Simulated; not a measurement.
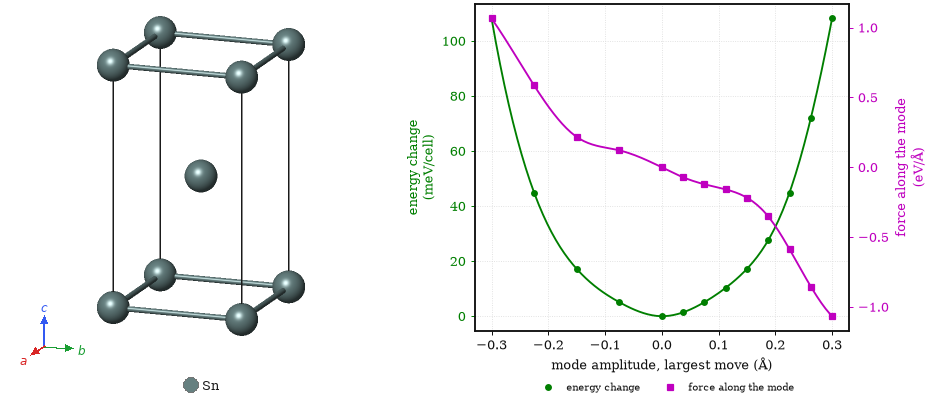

The picture above shows the energy change and force along the mode against mode amplitude for Sn, space group I4/mmm (No. 139). The cell is drawn beside the plot.

Structure:
```yaml
crystal:
  lattice:
    - [0.00000, -3.18150, 0.00000]
    - [-3.18150, 0.00000, 0.00000]
    - [0.00000, 0.00000, -5.83130]
  atoms:
    - { symbol: Sn, position: [0.50000, 0.50000, 0.50000] }
    - { symbol: Sn, position: [0.00000, 0.00000, 0.00000] }
```

Displacement pattern for amplitude 1 (x, y, z for each atom, in the order of the cell):
```tsv
atom	x	y	z
Sn1	0.00	0.00	1.00
Sn2	0.00	0.00	-1.00
```

Computed with an electronic-structure code: a normal mode of the cell frozen into a crystal at growing amplitude, by plane-wave density functional theory with PAW datasets, free energies less that of the undisturbed cell; scalar-relativistic. Level: PBEsol, no spin polarisation.

wave cutoff 420 eV; k mesh 16×16×8; occupations Gaussian; smearing width 0.15 eV; k shift (0, 0, 0) (mesh steps); start as given.

The points at mode amplitude −0.225, −0.075, 0.15 and 0.3 follow from computed ones by symmetry.

Does the undistorted structure sit at the bottom of the curve?

Yes: the energy rises on both sides of the starting structure, which is therefore a minimum along this path.

How does the force along the mode vary with mode amplitude?

It falls from 1.07 eV/Å at mode amplitude −0.3000 Å to −1.07 eV/Å at 0.3000 Å, and changes sign near 0.000 Å.

What does the calculation give for the phonon wavenumber?

48.2 cm⁻¹.

Limits of the calculation: reference crystal is not relaxed.

Time and hardware: 9 of the runs behind this (PBEsol single point; inputs of 2 atoms) needed 1.7 to 1.9 s of wall time each (median 1.7 s), on 2 threads of AMD EPYC 9R45 (Zen 5). Launch command: `dft run input.yaml --threads 2 --pin off --max-ram 5120MiB --backend cpu --events-out ev --progress --plain --runs-dir out`. The hosts were shared with other jobs. The program was a development build.
